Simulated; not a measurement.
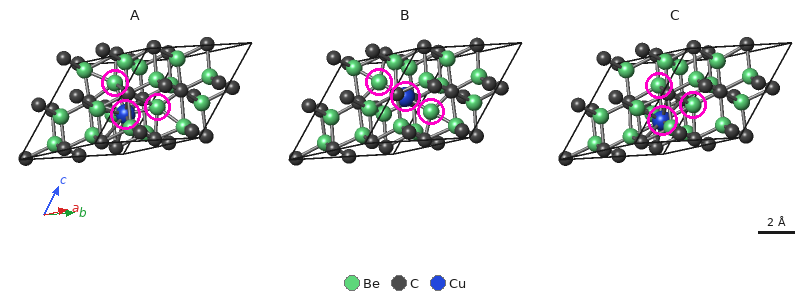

3 geometries from a converged minimum-energy path of a defect cell of composition Be₁₆CuC₈ (25 atoms in the cell), shuffled. The picture is a ball-and-stick view of the reduced simulation cell (origin moved), seen from a free direction. The atoms that move most are ringed. Lengths and directions refer to the drawn axes. Bonds to atoms that aren't drawn are left out.

Theory: DFT PBE, scalar-relativistic, plane waves, PAW. Settings: plane-wave cutoff 420 eV; k-point mesh 3 × 3 × 3; Gaussian smearing 0.02 eV; 5 movable images; climbing image.

### Which of them lies highest in energy?

B. In order along the path, whose images run from 0 to 6: C (image 0, 0.00 eV), A (image 1, +0.42 eV), B (image 3, +3.06 eV). The Cu atom travels furthest, 3.06 Å from end to end, along +c, on a straight line. At the highest image its nearest neighbour (Be) is 1.75 Å away, against 2.01 Å at the start, and the surrounding atoms stand up to 0.59 Å off the mean of their end positions.

Limits of the set-up: the periodic images lie only 6.1 Å apart, so the values are limited by the cell's size.

Cost: 5.3 min on 4 threads of Arm Neoverse V1 (shared host), peak memory 1.3 GiB.
